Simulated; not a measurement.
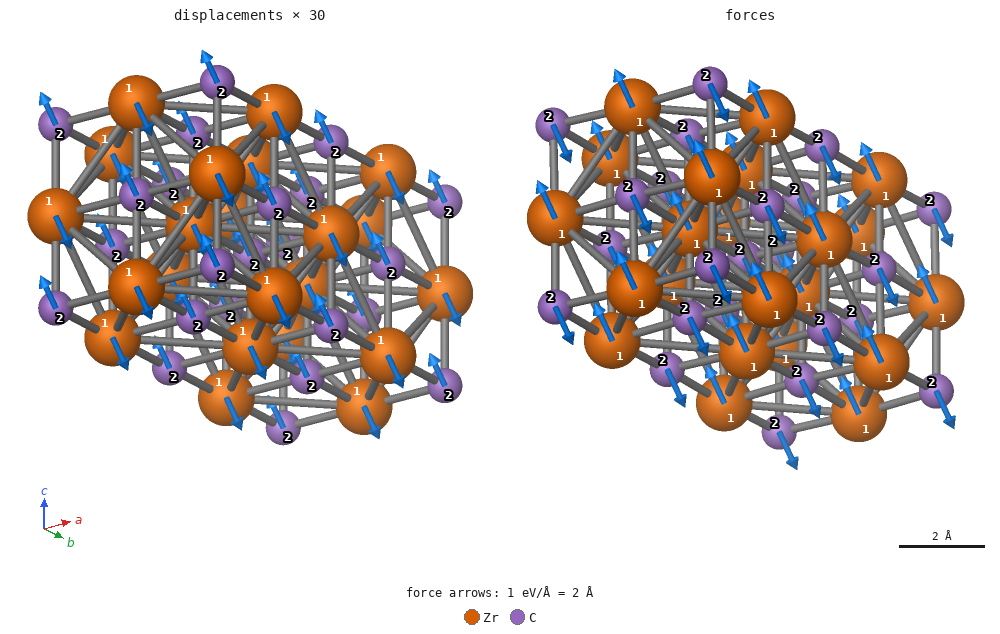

Left: a crystal of ZrC (set up in Fm-3m) in its unrelaxed database cell, with blue arrows for the displacements applied to it (without the part that the change of the cell carries along). Right: the displaced structure with the computed forces. Besides, the cell is strained by +0.4 % along [0 1 −1], −2.8 % along a, −3.6 % along [0 1 1] (volume −5.8 %). A ball-and-stick model of the conventional cell (4 times the calculation's cell), repeated 1 × 2 × 1 with one cell outlined, seen from a free direction. Lengths and directions refer to the drawn axes.

The calculation used DFT PBE, scalar-relativistic, plane waves, PAW. (plane-wave cutoff 420 eV; occupations gaussian; smearing width 0.1 eV; no spin polarisation) The k-mesh is chosen for each cell (16×16×16, 14×14×14).

### Where do the forces point?

Atoms are displaced by 0.03 Å relative to the cell: C2 0.03 Å along [0 −1 1], Zr1 0.03 Å along [0 1 −1]. No relaxation follows. The energy rises by 59.3 meV per atom. (The two runs use different k-meshes.) The pressure goes from 1.2 to 16.9 GPa. The principal stresses (compression positive) are 22.1 GPa along [0 1 1], 20.1 GPa along a, 8.5 GPa along [0 1 −1]. The largest forces, 0.52 eV/Å, act on Zr1 and C2; on Zr1 it points along [0 −1 1]. The forces point straight back along the displacements (cosine −1.00). Some distances before and after: Zr–Zr 3.324 → 3.206 to 3.338 Å, C–Zr 2.350 → 2.271 to 2.358 Å. The space group (tolerance 0.01 Å) goes from Fm-3m (No. 225) to Imm2 (No. 44).

Timing: of two timed runs behind this (PBE single point; inputs of 2 atoms), the shorter took 3.6 s of wall time and the longer 19 s, on one thread (processor not recorded). Launch command: `dft run input.yaml --threads 1 --pin off --max-ram 1331MiB --backend cpu --events-out ev --progress --plain --runs-dir out`. The program was a development build.
